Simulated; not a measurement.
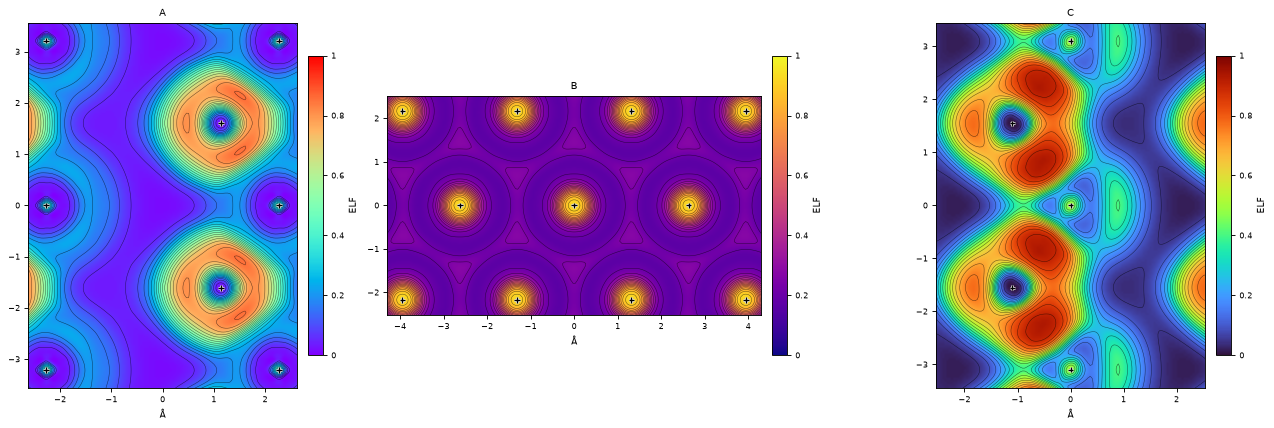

The ELF of 3 systems, each on a plane through atoms (crosses mark nuclei in the plane).

Method: DFT PBE, scalar-relativistic, plane waves, PAW.

System 1: SiC, the (110) plane of the conventional cell. Space group F-43m; a cell that goes back to a database of computed crystals (as listed there, or changed since), not necessarily the ambient phase.

```
CELL_PARAMETERS angstrom
4.37973 0.00000 0.00000
0.00000 0.00000 -4.37973
0.00000 4.37973 0.00000
ATOMIC_POSITIONS crystal
Si 0.25000 0.75000 0.25000
Si 0.75000 0.75000 0.75000
Si 0.75000 0.25000 0.25000
Si 0.25000 0.25000 0.75000
C 0.50000 0.50000 0.00000
C 0.00000 0.50000 0.50000
C 0.00000 0.00000 0.00000
C 0.50000 0.00000 0.50000
```

System 2: Cu, the (011̄) plane of the conventional cell. Space group I4/mmm; changed on purpose from its base cell (strain +0.025 along x and y, -0.050 along z, atoms carried along); computed without spin polarisation.

```xyz
2
Lattice="1.8602 -1.8602 0.0000 1.8602 1.8602 0.0000 0.0000 0.0000 3.4483" Properties=species:S:1:pos:R:3 pbc="T T T"
Cu    0.0000    0.0000    0.0000
Cu    1.8602    0.0000    1.7241
```

System 3: GaN, the (101) plane of the conventional cell. Space group F-43m; a cell that goes back to a database of computed crystals (as listed there, or changed since), not necessarily the ambient phase.

```yaml
crystal:
  lattice:
    - [4.54848, 0.00000, 0.00000]
    - [0.00000, 0.00000, -4.54848]
    - [0.00000, 4.54848, 0.00000]
  atoms:
    - { symbol: Ga, position: [0.50000, 0.50000, 0.00000] }
    - { symbol: Ga, position: [0.00000, 0.50000, 0.50000] }
    - { symbol: Ga, position: [0.00000, 0.00000, 0.00000] }
    - { symbol: Ga, position: [0.50000, 0.00000, 0.50000] }
    - { symbol: N, position: [0.75000, 0.75000, 0.25000] }
    - { symbol: N, position: [0.25000, 0.75000, 0.75000] }
    - { symbol: N, position: [0.25000, 0.25000, 0.25000] }
    - { symbol: N, position: [0.75000, 0.25000, 0.75000] }
```

**Match each panel to its system.**

Panel A is system 3, GaN: the plane holds Ga and N. Ga–N (1.97 Å): the ELF peaks at about 0.85 in the valence shell of N, 0.7 Å from its nucleus, and is about 0.45 at the midpoint. Panel B is system 2, Cu: the plane holds Cu. Cu–Cu (2.54 Å): the ELF is about 0.20 at the midpoint; no shared electron pair shows on this line. Panel C is system 1, SiC: the plane holds Si and C. Si–C (1.90 Å): the ELF peaks at about 0.95 between the atoms, as expected for localised, covalent bonding.

Wall time of the runs: PBE cell relaxation (2 runs, 2 atoms), 3.3 to 12 s each on 1 to 4 threads; PBE single point, 9.8 s on 2 threads. They ran on Arm Neoverse V1 or Arm Neoverse V2. Launch command of the longest: `dft run input.yaml --threads 1 --pin off --max-ram 2560MiB --backend cpu --events-out ev --progress --plain --runs-dir out`. This isn't a like-for-like benchmark. The hosts were shared, and the program was a development build.
